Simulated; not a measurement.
A series of calculations on B2W

## 1. Relaxation

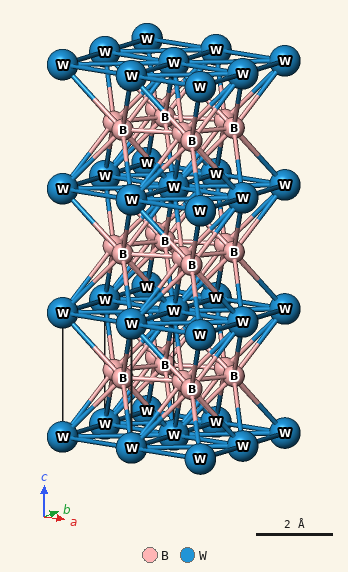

A crystal of B2W (set up in P6/mmm), before the relaxation. A ball-and-stick model of the cell of the calculation, repeated 2 × 2 × 3 with one cell outlined, seen slightly off an axis.

Case: volume × 0.97, shape and atoms relaxed.

Theory: DFT r2SCAN, scalar-relativistic, plane waves, PAW.

Input file:
```yaml
crystal:
  lattice:
    - [2.9759867749, 0.0, 0.0]
    - [-1.4879933875, 2.5772801484, 0.0]
    - [0.0, 0.0, 3.3175244766]
  atoms:
    - { symbol: B, position: [0.3333333333, 0.6666666667, 0.5] }
    - { symbol: B, position: [0.6666666667, 0.3333333333, 0.5] }
    - { symbol: W, position: [0.0, 0.0, 0.0] }
basis:
  ecutwfc: 500
kpoints:
  mp_grid: { grid: [18, 18, 12] }
hamiltonian:
  xc: r2scan
scf:
  occupations: { method: gaussian, width: 0.1 }
output:
  forces: true
  stress: true
  eigenvalues: true
relax:
  adjacent_minimum: "off"
  f_tol: 0.01
  max_steps: 30
  cell: { stress_tol: 0.1, fix: [volume] }
```

Command:
```bash
dft run input.yaml --threads 1 --pin off --max-ram 2560MiB --backend cpu --events-out ev --progress --plain --runs-dir out
```

Where does the relaxation end?

The energy falls by 0.2 meV per atom in 2 accepted moves (3 points after the start). All forces vanish by symmetry, so only the cell relaxes. Pressure: 10.99 GPa at the start and 10.79 GPa at the end. At 1 point the geometry stayed and the basis and grid were re-selected for the new cell (energy shift of less than 0.05 meV per atom at most each time). No atom moves by more than 0.005 Å relative to the cell. The drawn cell changes at constant volume: a = b 2.976 → 2.983 Å (+0.2 %), c 3.318 → 3.303 Å (−0.5 %). Some distances before and after: W3–W3 2.976 → 2.983 Å. The space group stays P6/mmm (No. 191). The run took 52 s on 1 thread of Arm Neoverse V1 (shared host), peak memory 0.46 GiB.

## 2. Relaxation

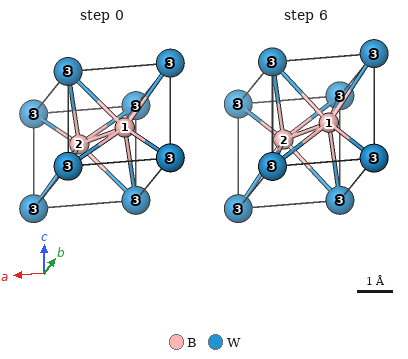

The structure of a crystal of B₂W (set up in P6/mmm) (coarse preliminary run) before (left) and after (right) a relaxation, at one scale.

Style: ball-and-stick. Shown: the cell of the calculation, from a free direction.

Method: DFT r2SCAN, scalar-relativistic, plane waves, PAW. Set-up: plane-wave cutoff 500 eV; k-point mesh 6 × 6 × 6; occupations gaussian; smearing width 0.1 eV; no spin polarisation; cell and atoms relaxed; force threshold 0.05 eV/Å; at most 80 steps.

Describe what moved and what it gained.

Answer. The energy falls by 91.7 meV per atom in 5 accepted moves (6 points after the start). All forces vanish by symmetry, so only the cell relaxes. The pressure goes from 32.85 to 0.06 GPa. The SCF was repeated once at an unchanged geometry on a basis and grid sized afresh for the cell, which shifted the energy by 0.6 meV per atom at most. The atoms keep their places relative to the cell (all moves are under 0.005 Å). Cell: a = b 3.020 → 3.002 Å (−0.6 %), c 3.050 → 3.365 Å (+10.3 %). Volume +9.0 %. Near-neighbour distances that change, for instance: W3–W3 3.050 → 3.365 Å, B1–W3 2.316 → 2.416 Å, W3–W3 (another image) 3.020 → 3.002 Å, B1–B2 1.744 → 1.733 Å. The space group stays P6/mmm (No. 191).

## 3. A change

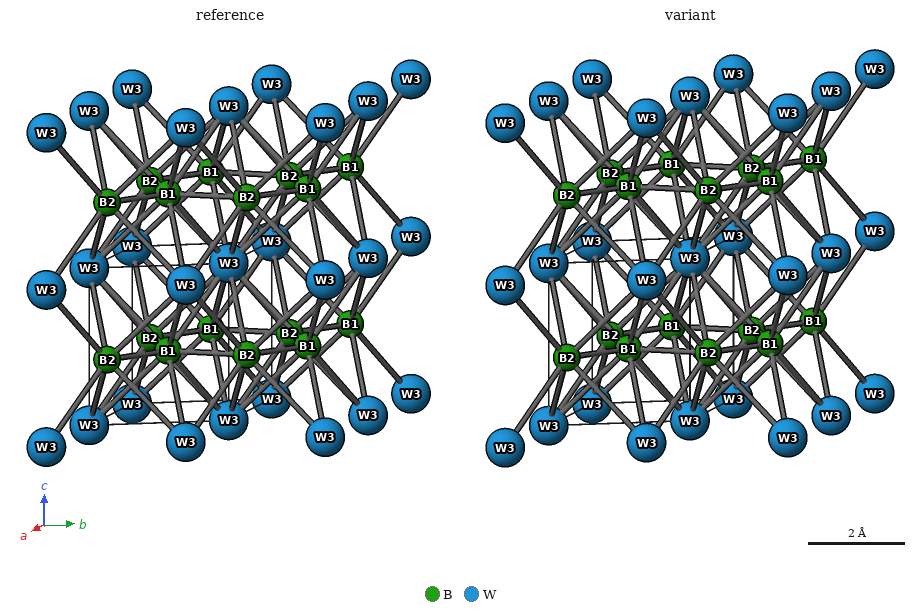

Left: a crystal of B2W (set up in P6/mmm). Right: the same structure after one change, at the same scale. A ball-and-stick model of the cell of the calculation, repeated 2 × 2 × 2 with one cell outlined, seen slightly off an axis.

The calculation used an electronic-structure code, DFT r2SCAN, scalar-relativistic, plane waves, PAW. Settings: plane-wave cutoff 500 eV; k-point mesh 18 × 18 × 12; occupations gaussian; smearing width 0.1 eV; no spin polarisation.

**What was changed?**

The volume is changed by +6.0 %. The cell's shape and the atoms are relaxed at that volume.

**What does the change do?**

The energy rises by 29.3 meV per atom. The pressure goes from 0.0 to −16.9 GPa. The drawn cell changes as follows: a = b 3.006 → 3.047 Å (+1.3 %), c 3.351 → 3.459 Å (+3.2 %); the volume changes by +6.0 %. The atoms keep their places relative to the cell (all moves are under 0.005 Å). Near-neighbour distances before and after: B–W 2.413 → 2.467 Å, B–B 1.736 → 1.759 Å. The space group stays P6/mmm (No. 191).
